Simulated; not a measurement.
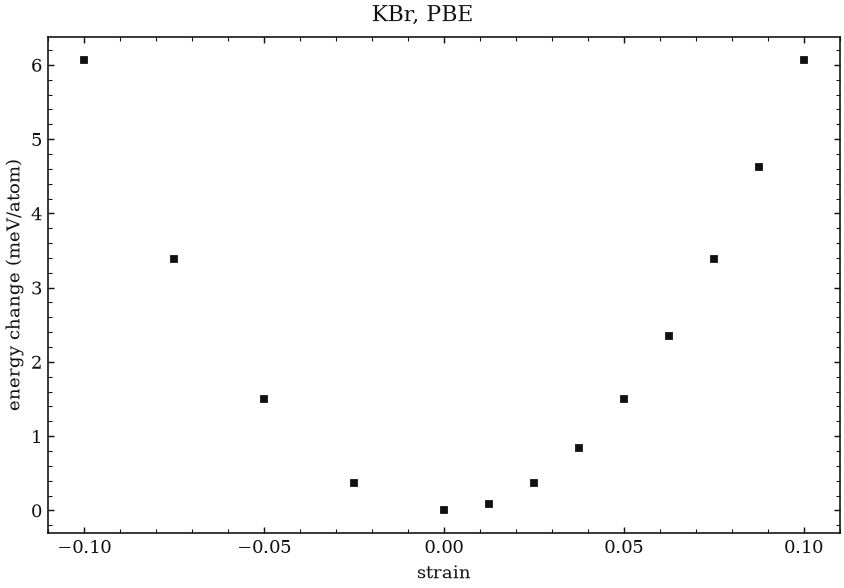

The picture above shows the energy change against strain for KBr, space group Fm-3m (No. 225).

Cell as given: a = 4.656 Å, b = 4.656 Å, c = 4.656 Å, α = 60.00°, β = 60.00°, γ = 60.00°; 2 atoms.

Calculation: homogeneous strain of a crystal along one Voigt pattern with engineering shear, fractional coordinates fixed, by plane-wave density functional theory with PAW datasets, free energies less that of the undisturbed cell; scalar-relativistic. Level: PBE, no spin polarisation.

- wave cutoff: 420 eV
- k mesh: 6×6×6
- occupations: Gaussian
- smearing width: 0.05 eV
- k shift: (0, 0, 0) (mesh steps)
- start: as given
- strain pattern: (0, 0, 0, 1, 0, 0) (xx yy zz yz xz xy with engineering shear)

The points at strain −0.075, −0.025, 0.05 and 0.1 follow from computed ones by symmetry.

The numbers behind the figure:

```tsv
strain	energy change (meV/atom)
-0.1000	6.07
-0.0750	3.39
-0.0500	1.50
-0.0250	0.37
0.0000	0.00
0.0125	0.09
0.0250	0.37
0.0375	0.84
0.0500	1.50
0.0625	2.35
0.0750	3.39
0.0875	4.63
0.1000	6.07
```

Caveats: reference crystal is not relaxed.

Time and hardware: 9 of the runs behind this (PBE single point; inputs of 2 atoms) needed 1.3 to 3.1 s of wall time each (median 2.5 s), on one thread of Arm Neoverse V1 or Arm Neoverse V2. The hosts were shared, and the program was a development build.
